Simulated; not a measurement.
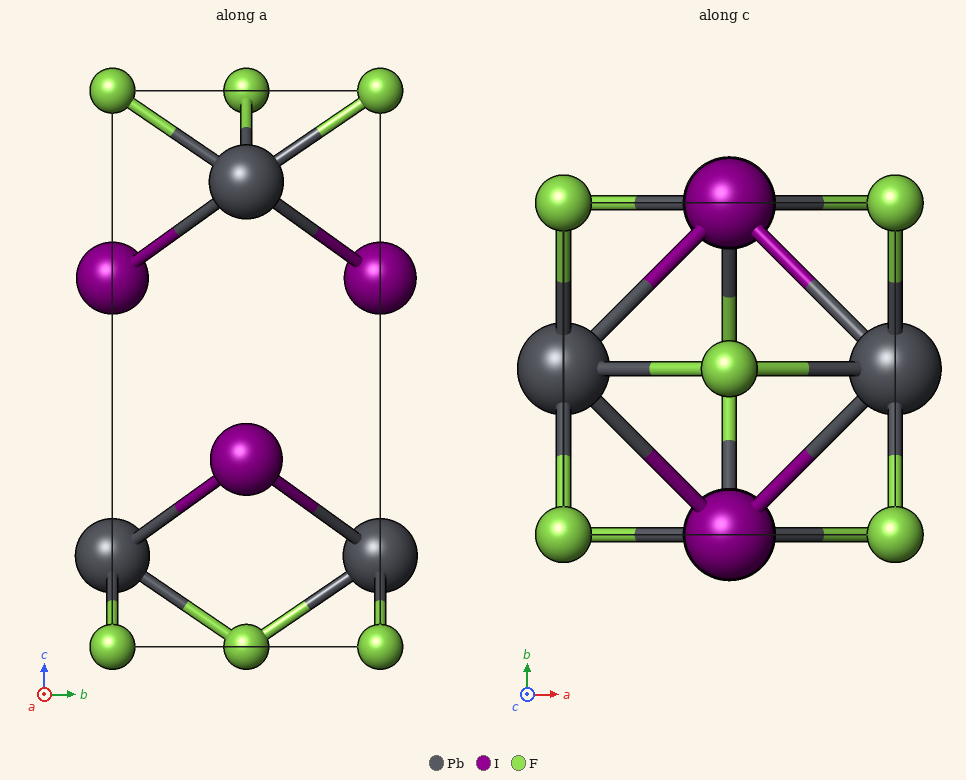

Structure drawing (ball-and-stick), viewed along the a axis and along the c axis. The wireframe shows the conventional unit cell.

PbIF, space group P4/nmm (No. 129), a = 4.26 Å, b = 4.26 Å, c = 8.84 Å, α = 90.00°, β = 90.00°, γ = 90.00°.

Setup: DFT, PAW plane waves, PBE; E_cut = 420 eV, k-point mesh 6×6×3, Fermi-Dirac smearing of 0.012 eV, no spin polarisation.

Does it come out as a metal, or with a gap?

Answer. A semiconductor at this level, with a gap of 1.94 eV on the k-mesh (the true edges may lie between mesh points, so the gap can be somewhat smaller).

Under what pressure is the structure?

Answer. The computed pressure is 1.1 GPa (compressed: it would expand).

The model is a measured structure from the Crystallography Open Database, scaled to 101.4 % of the listed volume; its atoms and cell weren't optimised. It went into a calculation with the program.

The run behind this (6 atoms in its input) took 45 s on one thread (processor not recorded). The program was a development build.
